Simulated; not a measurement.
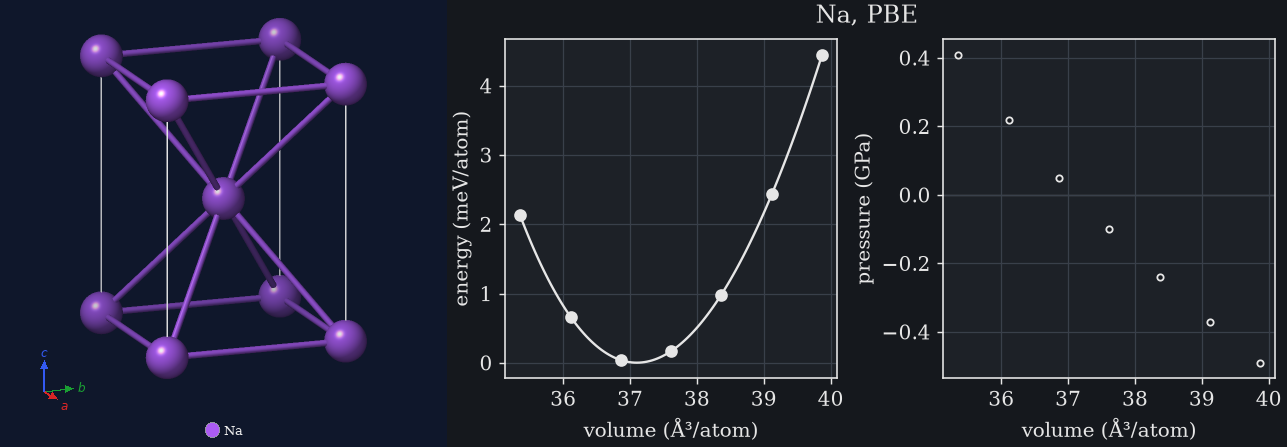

The picture above shows the energy and pressure against volume for Na, space group I4/mmm (No. 139). The conventional cell is drawn beside the plot.

The given structure:
```cif
data_structure
_symmetry_space_group_name_H-M 'P 1'
_symmetry_Int_Tables_number 1
_cell_length_a 3.7532
_cell_length_b 3.7532
_cell_length_c 3.7532
_cell_angle_alpha 119.587
_cell_angle_beta 119.587
_cell_angle_gamma 90.716
_cell_volume 37.61
loop_
_atom_site_label
_atom_site_type_symbol
_atom_site_fract_x
_atom_site_fract_y
_atom_site_fract_z
_atom_site_occupancy
Na1 Na 0.00000 0.00000 0.00000 1
```

Computed with an electronic-structure code: all-electron LAPW DFT, no spin polarisation; energies at scaled volumes of the given cell, shape and fractions fixed, counted from the fit's minimum, third-order Birch-Murnaghan fit. Level: PBE.

- k mesh: 10×10×10
- occupations: Fermi–Dirac
- smearing width: 0.05 eV
- potentials: all electron LAPW, scalar relativistic
- program settings: basis error eV/atom 0.0005

Question: Give the fitted equation-of-state parameters.

Answer: A third-order Birch–Murnaghan fit gives V0 = 37.10 Å³/atom, B0 = 7.7 GPa and B′ = 3.6.

Question: How does the pressure vary with volume?

Answer: It falls from 0.41 GPa at volume 35.36 Å³/atom to −0.49 GPa at 39.87 Å³/atom, and changes sign near 37.11 Å³/atom.

Limits of the calculation: the atomic fractions, and in a volume scan the shape, are frozen while scaling, which makes layered, chain and framework solids too stiff.

Time and hardware: the PBE equation of state behind this took 19 s of wall time on one thread of Intel Xeon Platinum 8375C (Ice Lake). The host was shared with other jobs. The program was a development build.
